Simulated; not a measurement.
## Mg2Si: geometry relaxation

The run: geometry relaxation of Mg2Si (Fm-3m, 3 atoms in the cell). Method and program: DFT, LDA, plane waves, PAW, no spin polarisation.

The structure derives from a Materials Project entry. The geometry comes from this level: PBE.

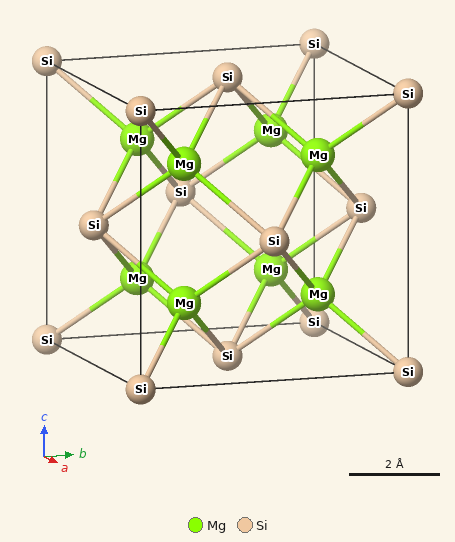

The input geometry (ball-and-stick view of the cell 4 times as large as that of the calculation, set on its symmetry axes, seen slightly off an axis).

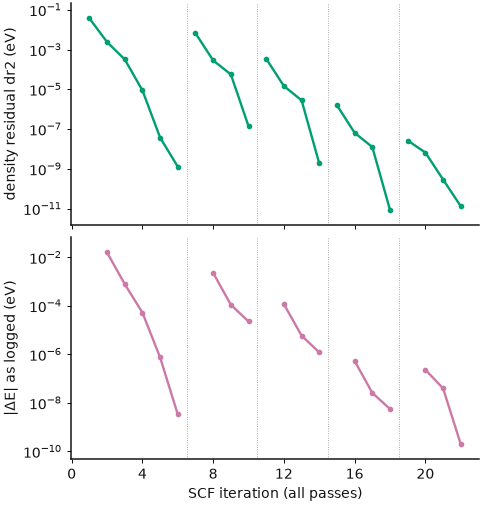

Convergence of the self-consistent field: density residual dr2 and size of the energy change against the SCF iteration. The dotted lines part the SCF passes of the relaxation: geometry steps, rejected trials and re-solves on a re-selected basis. The 5 passes take 4 to 6 iterations each, 22 in all.

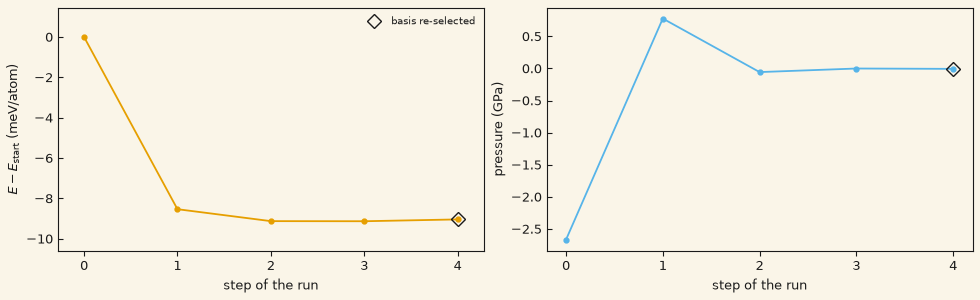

Progress of the relaxation, step by step (the first geometry is step 0 here and step 1 in the log).

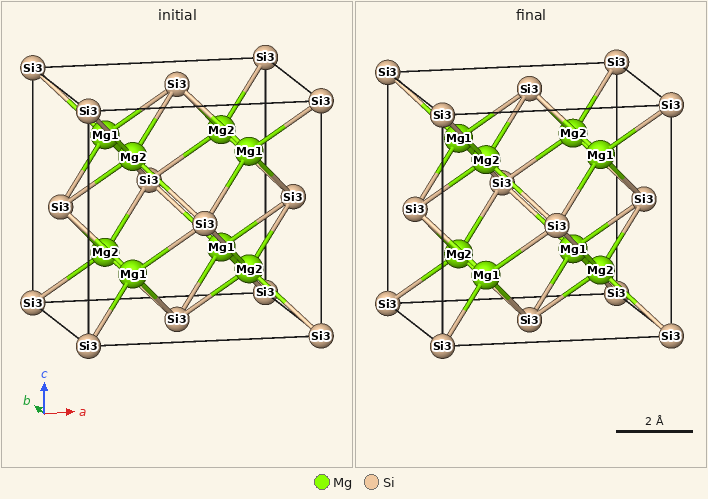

Before (left) and after (right) the relaxation, at one scale (ball-and-stick view of the cell 4 times as large as that of the calculation, set on its symmetry axes, seen slightly off an axis). After 3 geometry steps the energy has fallen by 9.1 meV per atom. All forces vanish by symmetry, so only the cell relaxes. Pressure: −2.67 GPa at the start and −0.01 GPa at the end. The atoms keep their places relative to the cell (all moves are under 0.005 Å). The volume changes by −4.8 %, with a = b = c 6.364 → 6.260 Å (−1.6 %). Among the contacts that change: Mg1–Si3 2.756 → 2.710 Å. The space group stays Fm-3m (No. 225). A last SCF at the same geometry on a re-selected plane-wave basis shifts the energy by +0.1 meV per atom. (Atoms are counted from 1 in the order of the input.)

The input that produced these results follows, with the program's output.

The input:
```yaml
crystal:
  lattice:
    - [0.0, 3.1820046784, 3.1820046784]
    - [3.1820046784, 0.0, 3.1820046784]
    - [3.1820046784, 3.1820046784, 0.0]
  atoms:
    - { symbol: Mg, position: [0.25, 0.25, 0.25] }
    - { symbol: Mg, position: [0.75, 0.75, 0.75] }
    - { symbol: Si, position: [0.0, 0.0, 0.0] }
kpoints:
  mp_grid: { grid: [6, 6, 6] }
hamiltonian:
  xc: lda
scf:
  occupations: { method: fermi_dirac, width: 0.02 }
relax:
  f_tol: 0.005
  cell: {}
```

Run as:
```bash
dft run input.yaml --threads 2 --pin off --max-ram 2211MiB --backend cpu --events-out ev --progress --plain --runs-dir out
```

Log:
```
Engine: dft, x86_64-unknown-linux-gnu
Pseudopotentials: kind: paw
Pseudopotential: Mg, paw, valence charge 10, recommended cutoff 420 eV (normal), Mg.paw
Pseudopotential: Si, paw, valence charge 4, recommended cutoff 420 eV (normal), Si.paw
Functional definition: SPW92
  exchange = slater_x
  correlation = pw_c
Crystal: 3 atoms, lattice volume = 64.437 Å³
Basis set: ecut = 420 eV, 1243 PW (Γ)
Bands: 16, of which v1, the nominal top of the filled ones, is band 12 counted from 1 (11 counted from 0)
Symmetry: 48 space group operations
Space group: Fm-3m (ITA 225), of the structure as read, at distance tolerance 4.0e-5 Å
k-points: 16 of 216
Non-local potential: Mg, projectors of the file, l = 0: 3, l = 1: 2, l = 2: 1
Non-local potential: Si, projectors of the file, l = 0: 2, l = 1: 2, l = 2: 2
PAW form: soft (Blöchl's): semilocal exchange-correlation on the pseudo side does not see the compensation charge
PAW frozen core: Mg, regenerated for the run's functional, and the local potential with it (the file was generated under x = pbe(κ = 0.804, μ = 0.2195149727645171), c = pbe(β = 0.06672455060314922))
PAW frozen core: Si, regenerated for the run's functional, and the local potential with it (the file was generated under x = pbe(κ = 0.804, μ = 0.2195149727645171), c = pbe(β = 0.06672455060314922))
PAW one-centre angular grid: Mg, 110 points (default); XC on 64 Gauss nodes
PAW one-centre angular grid: Si, 110 points (default); XC on 64 Gauss nodes
Initial density: superposition of atomic densities (neutral atoms: chi_scale 0, normalization atom), corrected by the library's trained network
Initial wavefunctions: pseudopotential atomic-orbital guess
Functional: x = slater, c = lda
SCF iter   1: F=—  HF=-4412.338718 eV  |F-HF|=—  |Δ(HF+E_count)|=         —  Δρ=7.17e-3  dr2=3.74e-2  ethr=1.77e-3  ⟨swp⟩=6.1  Hψ=1367  notcnv=0
preconditioner: auto → none  [insulator: Δε(μ)=0.068 eV  Ē_g=6.933 eV  σ=0.020 eV  W_gap=0.69  n_scr=14 (ndim 8)  ℏωp=13.1 eV  f_vac=0.012  D(μ)=0.36/eV (n_scr^D=0)  ε∞_Penn≈4.6]
SCF iter   2: F=—  HF=-4412.322836 eV  |F-HF|=—  |Δ(HF+E_count)|=   1.59e-2  Δρ=2.45e-3  dr2=2.39e-3  ethr=1.56e-4  ⟨swp⟩=2.8  Hψ=568  notcnv=0
SCF iter   3: F=—  HF=-4412.322047 eV  |F-HF|=—  |Δ(HF+E_count)|=   7.89e-4  Δρ=6.78e-4  dr2=3.20e-4  ethr=9.96e-6  ⟨swp⟩=2.3  Hψ=476  notcnv=0
SCF iter   4: F=—  HF=-4412.321995 eV  |F-HF|=—  |Δ(HF+E_count)|=   5.24e-5  Δρ=1.32e-4  dr2=8.88e-6  ethr=1.33e-6  ⟨swp⟩=1.5  Hψ=267  notcnv=0
SCF iter   5: F=—  HF=-4412.321994 eV  |F-HF|=—  |Δ(HF+E_count)|=   7.47e-7  Δρ=9.68e-6  dr2=3.75e-8  ethr=3.70e-8  ⟨swp⟩=2.0  Hψ=314  notcnv=0
SCF iter   6: F=-4412.321994 eV  HF=-4412.321994 eV  |F-HF|=8.41e-10  |Δ(HF+E_count)|=   3.31e-9  Δρ=1.16e-6  dr2=1.29e-9  ethr=1.56e-10  ⟨swp⟩=2.2  Hψ=832  notcnv=0
SCF 1 converged in 6 iterations: F = -4412.321994 eV  dr2 = 1.29e-9
  greatest PAW one-centre occupation: 1.000 electrons in one spin orbital (limit 2), on the Mg atom at site 1 (counted from 0), in its partial waves of l = 1
relax step   1: F+E_penalty+E_count = -4412.32199396 eV  Δ(F+E_penalty+E_count) = +0.000e0 eV  max|allowed force component| = 4.009e-17 eV/Å  Δτ_max = 0.0000 Å  P = -2.667 GPa  Ω = 64.437 Å³  (6 SCF iters, dr2 threshold 1.00e-7 eV, accepted)
Crystal: 3 atoms, lattice volume = 60.535 Å³
Initial density: handed on by an earlier stage of this run
Initial wavefunctions: those handed on with the density
iter 1 solved again at ethr=2.76e-5 eV; its pass at ethr=3.10e-3 eV (dr2=6.62e-3 eV) is discarded
SCF iter   1: F=—  HF=-4412.350019 eV  |F-HF|=—  |Δ(HF+E_count)|=         —  Δρ=2.10e-3  dr2=6.64e-3  ethr=2.76e-5  ⟨swp⟩=1.2  Hψ=1609  notcnv=0
preconditioner: auto → none  [insulator: Δε(μ)=0.137 eV  Ē_g=7.234 eV  σ=0.020 eV  W_gap=0.94  n_scr=14 (ndim 8)  ℏωp=13.5 eV  f_vac=0.000  D(μ)=0.09/eV (n_scr^D=0)  ε∞_Penn≈4.5]
SCF iter   2: F=—  HF=-4412.347730 eV  |F-HF|=—  |Δ(HF+E_count)|=   2.29e-3  Δρ=6.14e-4  dr2=2.84e-4  ethr=2.76e-5  ⟨swp⟩=2.1  Hψ=384  notcnv=0
SCF iter   3: F=—  HF=-4412.347620 eV  |F-HF|=—  |Δ(HF+E_count)|=   1.11e-4  Δρ=2.88e-4  dr2=5.64e-5  ethr=1.18e-6  ⟨swp⟩=2.5  Hψ=306  notcnv=0
SCF iter   4: F=-4412.347597 eV  HF=-4412.347597 eV  |F-HF|=2.33e-7  |Δ(HF+E_count)|=   2.26e-5  Δρ=2.25e-5  dr2=1.40e-7  ethr=1.25e-9  ⟨swp⟩=3.6  Hψ=1028  notcnv=0
SCF 2 converged in 4 iterations: F = -4412.347597 eV  dr2 = 1.40e-7
relax step   2: F+E_penalty+E_count = -4412.34759688 eV  Δ(F+E_penalty+E_count) = -2.560e-2 eV  max|allowed force component| = 4.934e-17 eV/Å  Δτ_max = 0.0000 Å  P = +0.777 GPa  Ω = 60.535 Å³  energy of the carried Pulay correction = +3.980e-4 eV  (4 SCF iters, dr2 threshold 3.00e-7 eV, accepted)
Crystal: 3 atoms, lattice volume = 61.373 Å³
iter 1 solved again at ethr=1.54e-6 eV; its pass at ethr=3.10e-3 eV (dr2=3.69e-4 eV) is discarded
SCF iter   1: F=—  HF=-4412.349495 eV  |F-HF|=—  |Δ(HF+E_count)|=         —  Δρ=4.77e-4  dr2=3.46e-4  ethr=1.54e-6  ⟨swp⟩=2.1  Hψ=1579  notcnv=0
preconditioner: auto → none  [insulator: Δε(μ)=0.095 eV  Ē_g=7.157 eV  σ=0.020 eV  W_gap=0.83  n_scr=14 (ndim 8)  ℏωp=13.4 eV  f_vac=0.004  D(μ)=0.22/eV (n_scr^D=0)  ε∞_Penn≈4.5]
SCF iter   2: F=—  HF=-4412.349378 eV  |F-HF|=—  |Δ(HF+E_count)|=   1.17e-4  Δρ=1.39e-4  dr2=1.46e-5  ethr=1.44e-6  ⟨swp⟩=2.0  Hψ=318  notcnv=0
SCF iter   3: F=—  HF=-4412.349372 eV  |F-HF|=—  |Δ(HF+E_count)|=   5.92e-6  Δρ=6.27e-5  dr2=2.80e-6  ethr=6.07e-8  ⟨swp⟩=2.0  Hψ=309  notcnv=0
SCF iter   4: F=-4412.349371 eV  HF=-4412.349371 eV  |F-HF|=7.79e-10  |Δ(HF+E_count)|=   1.20e-6  Δρ=2.23e-6  dr2=1.88e-9  ethr=1.25e-9  ⟨swp⟩=3.3  Hψ=850  notcnv=0
SCF 3 converged in 4 iterations: F = -4412.349371 eV  dr2 = 1.88e-9
relax step   3: F+E_penalty+E_count = -4412.34937103 eV  Δ(F+E_penalty+E_count) = -1.774e-3 eV  max|allowed force component| = 3.392e-17 eV/Å  Δτ_max = 0.0000 Å  P = -0.057 GPa  Ω = 61.373 Å³  energy of the carried Pulay correction = +3.104e-4 eV  (4 SCF iters, dr2 threshold 3.00e-7 eV, accepted)
Crystal: 3 atoms, lattice volume = 61.316 Å³
iter 1 solved again at ethr=6.93e-9 eV; its pass at ethr=3.10e-3 eV (dr2=1.66e-6 eV) is discarded
SCF iter   1: F=—  HF=-4412.349388 eV  |F-HF|=—  |Δ(HF+E_count)|=         —  Δρ=3.22e-5  dr2=1.58e-6  ethr=6.93e-9  ⟨swp⟩=2.1  Hψ=1543  notcnv=0
preconditioner: auto → none  [insulator: Δε(μ)=0.105 eV  Ē_g=7.165 eV  σ=0.020 eV  W_gap=0.87  n_scr=14 (ndim 8)  ℏωp=13.4 eV  f_vac=0.003  D(μ)=0.17/eV (n_scr^D=0)  ε∞_Penn≈4.5]
SCF iter   2: F=—  HF=-4412.349387 eV  |F-HF|=—  |Δ(HF+E_count)|=   5.34e-7  Δρ=9.15e-6  dr2=6.51e-8  ethr=6.59e-9  ⟨swp⟩=2.0  Hψ=318  notcnv=0
SCF iter   3: F=—  HF=-4412.349387 eV  |F-HF|=—  |Δ(HF+E_count)|=   2.56e-8  Δρ=4.12e-6  dr2=1.25e-8  ethr=3.35e-11  ⟨swp⟩=4.9  Hψ=796  notcnv=0
SCF iter   4: F=-4412.349387 eV  HF=-4412.349387 eV  |F-HF|=0.00e0  |Δ(HF+E_count)|=   5.57e-9  Δρ=1.42e-7  dr2=8.63e-12  ethr=3.35e-11  ⟨swp⟩=4.0  Hψ=763  notcnv=0
SCF 4 converged in 4 iterations: F = -4412.349387 eV  dr2 = 8.63e-12
relax step   4: F+E_penalty+E_count = -4412.34938744 eV  Δ(F+E_penalty+E_count) = -1.641e-5 eV  max|allowed force component| = 6.785e-17 eV/Å  Δτ_max = 0.0000 Å  P = -0.001 GPa  Ω = 61.316 Å³  energy of the carried Pulay correction = +3.164e-4 eV  (4 SCF iters, dr2 threshold 8.03e-9 eV, accepted)
Initial wavefunctions: pseudopotential atomic-orbital guess (no wavefunctions were taken with the density)
iter 1 solved again at ethr=2.61e-7 eV; its pass at ethr=3.10e-3 eV (dr2=6.27e-5 eV) is discarded
SCF iter   1: F=—  HF=-4412.349117 eV  |F-HF|=—  |Δ(HF+E_count)|=         —  Δρ=2.31e-5  dr2=2.67e-8  ethr=2.61e-7  ⟨swp⟩=3.1  Hψ=1979  notcnv=0
eigensolver tolerance schedule: the retry pair's looser diagonalisation over-reported the residual by 2345.53 of it (diagonalisation noise at 0.25 of the residual, at the tolerance the schedule requests for it); recorded, not acted on — ethr = c·dr2/N_el stays at c = 1.0e-1
preconditioner: auto → none  [insulator: Δε(μ)=0.105 eV  Ē_g=7.165 eV  σ=0.020 eV  W_gap=0.86  n_scr=14 (ndim 8)  ℏωp=13.4 eV  f_vac=0.003  D(μ)=0.18/eV (n_scr^D=0)  ε∞_Penn≈4.5]
SCF iter   2: F=—  HF=-4412.349116 eV  |F-HF|=—  |Δ(HF+E_count)|=   2.31e-7  Δρ=1.16e-5  dr2=6.65e-9  ethr=1.11e-10  ⟨swp⟩=2.4  Hψ=465  notcnv=0
SCF iter   3: F=—  HF=-4412.349116 eV  |F-HF|=—  |Δ(HF+E_count)|=   3.97e-8  Δρ=7.15e-7  dr2=2.92e-10  ethr=2.77e-11  ⟨swp⟩=2.4  Hψ=411  notcnv=0
SCF iter   4: F=-4412.349116 eV  HF=-4412.349116 eV  |F-HF|=4.55e-12  |Δ(HF+E_count)|=  1.98e-10  Δρ=2.39e-7  dr2=1.33e-11  ethr=1.00e-12  ⟨swp⟩=4.8  Hψ=1342  notcnv=0
SCF 5 converged in 4 iterations: F = -4412.349116 eV  dr2 = 1.33e-11
relax step   5: F+E_penalty+E_count = -4412.34911641 eV  Δ(F+E_penalty+E_count) = +2.710e-4 eV  max|allowed force component| = 3.701e-17 eV/Å  Δτ_max = 0.0000 Å  P = -0.007 GPa  Ω = 61.316 Å³  stress off target by 6.51e-3 GPa  SCF on the basis re-selected at this cell (its energy is not comparable with the rows above)  (4 SCF iters)
basis re-selected at this cell: Δ(F+E_penalty+E_count) = +2.710e-4 eV, ΔP = -0.005 GPa vs the last step (what re-selecting the basis moved, of the pressure what is left beyond the Pulay correction that the steps carried, after the strain that the cell walked since its last selection, with what the two solves' SCF thresholds leave and, on support functions, any second-order correction that the steps lacked; it is no measure of the basis error at this ecutwfc). The dense FFT grid was sized anew with the basis: this SCF ran on 30×30×30 points, the steps before it on 32×32×32, so part of this shift can come from that change (see relax.cell in the input reference). This SCF's stress stands 6.51e-3 GPa from its target on what of the cell is left free (relax.cell.stress_tol is 5.00e-2 GPa) and its largest allowed force component is 3.70e-17 eV/Å (relax.f_tol is 5.00e-3 eV/Å): within both
SCF converged after 4 iterations
Free energy (F): -4412.349116 eV
Harris-Foulkes:  -4412.349116 eV  (|F-HF|=4.55e-12)
Internal energy: -4412.348840 eV  (E = F + TS)
E sigma→0 (E₀):  -4412.348978 eV
Entropy (-TS):   -0.000277 eV (-0.092 meV/atom)
Fermi energy:    6.149671 eV
--- Per-component energies (eV) ---
  E_band       = -696.281867
  E_kinetic    = 192.733285
  E_local      = -3367.032445  (includes V_loc(G=0)·N_el)
  E_nonlocal   = 219.955217
  E_hartree    = 1220.013113
  E_xc         = -112.546711
  E_vxc        = -122.193121  (∫ρ·V_xc dr)
  E_paw        = -1028.497443  (= ΣΔE_a)
  E_vpaw       = -59.771267  (= ΣTr[D̂ρ^β])
  E_aug_tail   = 0.000014  (compensation charges beyond the density's cutoff)
  E_ewald      = -1537.359159
  E_core_change = 0.385289  (= ΣΔE_core)
  E_smearing   = -0.000277  (= −TS)
  E_closure    = -0.000000  (closes the sum)
  Σ components = -4412.349116   (vs F -4412.349116, Δ=0.00e0)
--- Forces (eV/Å), atoms counted from 1 ---
  atom   1  Mg    -0.00000000     0.00000000     0.00000000
  atom   2  Mg     0.00000000     0.00000000    -0.00000000
  atom   3  Si    -0.00000000     0.00000000     0.00000000
  max |Σ_I F_I| component: 3.01e-17 eV/Å
--- Stress (GPa, compression-positive) ---
       -0.006509      -0.000000      -0.000000
       -0.000000      -0.006509      -0.000000
       -0.000000      -0.000000      -0.006509
  P = ⅓ Tr σ = -0.0065 GPa (-0.065 kbar)
--- Relaxed structure (4 steps of the walk, 4 accepted, 1 SCFs on fresh bases) ---
  F+E_penalty+E_count = -4412.34911641 eV   max|allowed force component| = 3.701e-17 eV/Å   (the final SCF, on the basis selected at the relaxed cell)
  cell:  # Å, volume = 61.3156 Å³
    - [-1.3757504488818092e-33, 3.1297781359330625, 3.1297781359330625]
    - [3.1297781359330625, -7.643058049343384e-34, 3.1297781359330625]
    - [3.1297781359330625, 3.1297781359330625, 1.3247967285528534e-33]
  atoms:
    - { symbol: Mg, position: [0.25, 0.25, 0.25] }
    - { symbol: Mg, position: [0.7499999999999999, 0.7499999999999999, 0.7499999999999999] }
    - { symbol: Si, position: [6.93523407719611e-36, 1.8683100286749474e-34, 2.284424073306713e-34] }
```

Trajectory as extended XYZ (Å, eV, eV/Å), 5 frames, from step=1 to step=5:
```
3
Lattice="0.0000 3.1820 3.1820 3.1820 0.0000 3.1820 3.1820 3.1820 0.0000" Properties=species:S:1:pos:R:3:forces:R:3 step=1 energy=-4412.32199 pressure_GPa=-2.67
Mg    1.5910    1.5910    1.5910    0.0000   0.0000   0.0000
Mg    4.7730    4.7730    4.7730    0.0000   0.0000   0.0000
Si    0.0000    0.0000    0.0000    0.0000   0.0000   0.0000
3
Lattice="0.0000 3.1164 3.1164 3.1164 0.0000 3.1164 3.1164 3.1164 0.0000" Properties=species:S:1:pos:R:3:forces:R:3 step=2 energy=-4412.34760 pressure_GPa=0.78
Mg    1.5582    1.5582    1.5582    0.0000   0.0000   0.0000
Mg    4.6747    4.6747    4.6747    0.0000   0.0000   0.0000
Si    0.0000    0.0000    0.0000    0.0000   0.0000   0.0000
3
Lattice="0.0000 3.1308 3.1308 3.1308 0.0000 3.1308 3.1308 3.1308 0.0000" Properties=species:S:1:pos:R:3:forces:R:3 step=3 energy=-4412.34937 pressure_GPa=-0.06
Mg    1.5654    1.5654    1.5654    0.0000   0.0000   0.0000
Mg    4.6961    4.6961    4.6961    0.0000   0.0000   0.0000
Si    0.0000    0.0000    0.0000    0.0000   0.0000   0.0000
3
Lattice="0.0000 3.1298 3.1298 3.1298 0.0000 3.1298 3.1298 3.1298 0.0000" Properties=species:S:1:pos:R:3:forces:R:3 step=4 energy=-4412.34939 pressure_GPa=-0.00
Mg    1.5649    1.5649    1.5649    0.0000   0.0000   0.0000
Mg    4.6947    4.6947    4.6947    0.0000   0.0000   0.0000
Si    0.0000    0.0000    0.0000    0.0000   0.0000   0.0000
3
Lattice="0.0000 3.1298 3.1298 3.1298 0.0000 3.1298 3.1298 3.1298 0.0000" Properties=species:S:1:pos:R:3:forces:R:3 step=5 energy=-4412.34912 pressure_GPa=-0.01
Mg    1.5649    1.5649    1.5649    0.0000   0.0000   0.0000
Mg    4.6947    4.6947    4.6947    0.0000   0.0000   0.0000
Si    0.0000    0.0000    0.0000    0.0000   0.0000   0.0000
```

Summary:

```json
{"quantity": "outcome", "value": "converged"}
{"quantity": "space group (tolerance 0.01 Å)", "value": "Fm-3m (225)"}
{"quantity": "electrons treated", "value": "24"}
{"quantity": "free energy", "value": "−4412.3491 eV"}
{"quantity": "Fermi energy", "value": "6.150 eV"}
{"quantity": "pressure", "value": "−0.01 GPa"}
{"quantity": "final volume", "value": "61.32 Å³"}
{"quantity": "largest force (length of the vector) at the end", "value": "under 0.001 eV/Å"}
{"quantity": "final cell", "value": "a = 4.426 Å, b = 4.426 Å, c = 4.426 Å, α = 60.00°, β = 60.00°, γ = 60.00°"}
{"quantity": "hardware", "value": "2 threads of Intel Xeon (Sapphire Rapids), 64 GiB of memory available, shared host"}
{"quantity": "wall time", "value": "1.6 s (CPU time 2.8 s)"}
{"quantity": "peak memory", "value": "0.34 GiB"}
```
